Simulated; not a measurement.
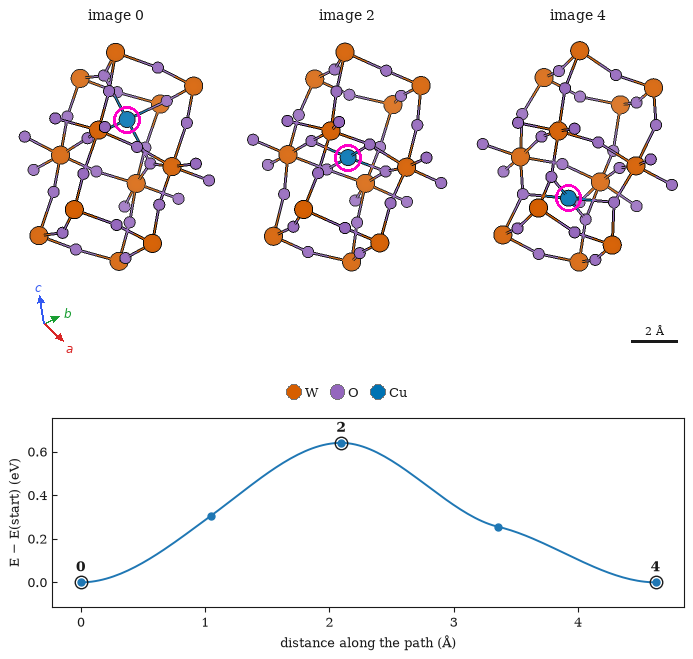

NEB run on a defect cell of composition CuW$_{4}$O$_{12}$ (17 atoms in the cell). Images are numbered from 0 (start) to 4 (end). Style: ball-and-stick. Shown: the atoms within 4.9 Å of the middle of the path, slightly off an axis. The moving atom is ringed, with any periodic copies. Bonds to atoms that aren't drawn are left out.

Computed with an electronic-structure code, DFT PBE, scalar-relativistic, plane waves, PAW.

Input
```yaml
crystal:
  lattice:
    - [-3.8261309315, 3.8261309315, 3.8261309315]
    - [3.8261309315, -3.8261309315, 3.8261309315]
    - [3.8261309315, 3.8261309315, -3.8261309315]
  atoms:
    - { symbol: W, position: [-0.0115923495, 0.4913388042, 0.4714828961] }
    - { symbol: W, position: [0.5198478719, 0.0169290182, 0.528529685] }
    - { symbol: W, position: [0.4801266754, 0.5086467607, -0.002919543] }
    - { symbol: W, position: [0.0115923495, -0.0169585819, 0.002919543] }
    - { symbol: O, position: [0.2143454129, 0.7519637945, 0.466298929] }
    - { symbol: O, position: [0.7856720004, 0.2480434202, 0.5337101425] }
    - { symbol: O, position: [0.785681805, 0.751951869, 0.0376290889] }
    - { symbol: O, position: [0.2143471017, 0.248048131, -0.0376323564] }
    - { symbol: O, position: [0.2956687888, 0.4952778078, 0.6992906916] }
    - { symbol: O, position: [0.7043567237, -0.0963809623, 0.699620647] }
    - { symbol: O, position: [0.7040226028, 0.5047227506, 0.3003794242] }
    - { symbol: O, position: [0.2959955989, 0.0963645814, 0.300711115] }
    - { symbol: O, position: [0.0449870991, 0.7520851941, 0.7909547109] }
    - { symbol: O, position: [0.5388879897, 0.2479281596, 0.7929104277] }
    - { symbol: O, position: [0.4611301187, 0.7540163948, 0.2090419059] }
    - { symbol: O, position: [-0.0449589786, 0.2459813313, 0.2071032704] }
    - { symbol: Cu, position: [0.5000096055, 0.5000228289, 0.4999998001] }
basis:
  ecutwfc: 420
  xc_grid: 2
kpoints:
  mp_grid: { grid: [3, 3, 3], shift: [0.0, 0.0, 0.0] }
hamiltonian:
  xc: pbe
scf:
  occupations: { method: gaussian, width: 0.02 }
output:
  forces: true
neb:
  images: 3
  f_tol: 0.05
  max_iterations: 70
  order_check: false
  final_atoms:
    - { symbol: W, position: [0.0169290182, 0.4883993331, 0.4970811463] }
    - { symbol: W, position: [0.4913388042, 0.0198559081, 0.5029311537] }
    - { symbol: W, position: [0.5086467607, 0.5115663037, 0.0285200853] }
    - { symbol: W, position: [-0.0169585819, -0.0198781249, -0.0285509314] }
    - { symbol: O, position: [0.2480434202, 0.7143332777, 0.4623714198] }
    - { symbol: O, position: [0.7519637945, 0.2856648655, 0.5376183816] }
    - { symbol: O, position: [0.751951869, 0.7143227801, -0.033729936] }
    - { symbol: O, position: [0.248048131, 0.2856804874, 0.0337010293] }
    - { symbol: O, position: [0.2479281596, 0.4550177319, 0.7090401699] }
    - { symbol: O, position: [0.7520851941, -0.0388695168, 0.707098095] }
    - { symbol: O, position: [0.7540163948, 0.5449744889, 0.2928862761] }
    - { symbol: O, position: [0.2459813313, 0.0388780609, 0.2909403099] }
    - { symbol: O, position: [0.0963645814, 0.7956534664, 0.8003689824] }
    - { symbol: O, position: [0.5047227506, 0.2043433264, 0.8007001479] }
    - { symbol: O, position: [0.4952778078, 0.7959871161, 0.199609019] }
    - { symbol: O, position: [-0.0963809623, 0.2039983907, 0.1992623141] }
    - { symbol: Cu, position: [0.5000228289, 2.30287e-05, 1.32234e-05] }
```

Command:
```bash
dft run input.yaml --threads 4 --pin off --max-ram 10240MiB --backend cpu --events-out ev --progress --plain --runs-dir out
```

Describe the mechanism and the energy profile.

Answer. The two ends have the same energy, and the highest point, image 2, lies 0.64 eV above the start. The Cu atom travels furthest, 3.83 Å from end to end, along [0 −1 −1], on a straight line. At the highest image its nearest neighbour (O) is 1.86 Å away, against 2.18 Å at the start, and the surrounding atoms stand up to 0.27 Å off the mean of their end positions. The band converged in 29 iterations, with a climbing image at the top.

Limits of the set-up: the cell has an odd number of electrons but was run without spin polarisation; the periodic images lie only 6.6 Å apart, so the values are limited by the cell's size.

The run took 12 min on 4 threads of Arm Neoverse V2 (shared host), peak memory 1.5 GiB.
